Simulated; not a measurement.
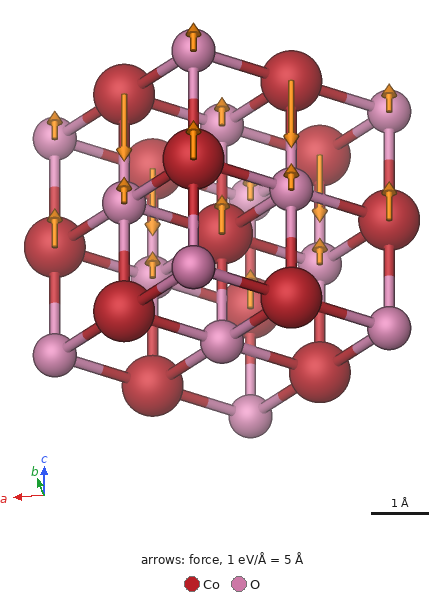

Starting geometry of a slab of composition CoO (cut from the I4/mmm phase) with the computed forces as orange arrows. Style: ball-and-stick. Shown: the atoms within 4.2 Å of the atom that moves most (axes of the 2 × 3 repeat of the cell, outlined in the plane, without the vacuum), from a free direction.

Case: clean slab, lower half held. The slab is the (1 1 0) face of CoO. 4 atoms are held fixed.

These are results of DFT PBE, scalar-relativistic, plane waves, PAW, not measurements.

The input:
```yaml
crystal:
  lattice:
    - [2.998104617, 0.0, 0.0]
    - [-0.0358981969, 2.9978896935, 0.0]
    - [0.0, 0.0, 23.3979028049]
  atoms:
    - { symbol: Co, position: [0.5, 0.5, 0.3632804218], spin: 2.73 }
    - { symbol: O, position: [0.0, 0.0, 0.3632804218], spin: 0.35 }
    - { symbol: Co, position: [0.0, 0.0, 0.4544268073], spin: 2.73 }
    - { symbol: O, position: [0.5, 0.5, 0.4544268073], spin: 0.35 }
    - { symbol: Co, position: [0.5, 0.5, 0.5455731927], spin: 2.73 }
    - { symbol: O, position: [0.0, 0.0, 0.5455731927], spin: 0.35 }
    - { symbol: Co, position: [0.0, 0.0, 0.6367195782], spin: 2.73 }
    - { symbol: O, position: [0.5, 0.5, 0.6367195782], spin: 0.35 }
basis:
  ecutwfc: 420
kpoints:
  mp_grid: { grid: [10, 10, 1] }
hamiltonian:
  xc: pbe
scf:
  occupations: { method: gaussian, width: 0.1 }
output:
  forces: true
  eigenvalues: true
  populations: true
magnetization:
  spin_polarized: true
relax:
  adjacent_minimum: "off"
  f_tol: 0.03
  max_steps: 70
  constraints: [{ sites: [0, 1, 2, 3] }]
efield:
  axis: 3
  dipole_correction: true
  ramp_width: 0.04
```

Launched with:
```bash
dft run input.yaml --threads 4 --pin off --max-ram 10240MiB --backend cpu --events-out ev --progress --plain --runs-dir out
```

Question: Is this structure relaxed? If not, where do the atoms go?

Answer: It isn't relaxed: the largest force vector, on Co7, is 0.27 eV/Å. The final displacements follow the starting forces only in part (cosine between the two patterns 0.79). After 5 accepted moves (6 points after the start) the energy has fallen by 43.9 meV per cell of the calculation. The largest force component left free by the constraints goes from 0.27 to 0.019 eV/Å. 1 step only repeated the SCF at the same geometry. The atom that moves furthest is Co5 (0.20 Å along the normal (+c)). Largest moves by element: Co 0.20 Å, O 0.12 Å. The cell doesn't change. Some distances before and after: O4–Co5 2.133 → 2.336 Å, Co5–O8 2.133 → 2.050 Å, Co5–O6 2.107 → 2.118 Å, Co5–O6 (another image) 2.133 → 2.143 Å. Bond angles that change, for instance: Co7–O8–Co7 180.0° → 168.4°, O6–Co5–O6 180.0° → 168.5°, O6–Co5–O6 180.0° → 168.6°. The run may lie on a higher electronic state than the lowest, so the end point isn't shown to be the ground-state structure.

Timing: a run of the PBE relaxation behind this (8 atoms in its input) took 4.1 min (wall time) on 4 threads of Arm Neoverse V1, with a peak memory of 1 GiB. The host was shared with other jobs. The program was a development build.
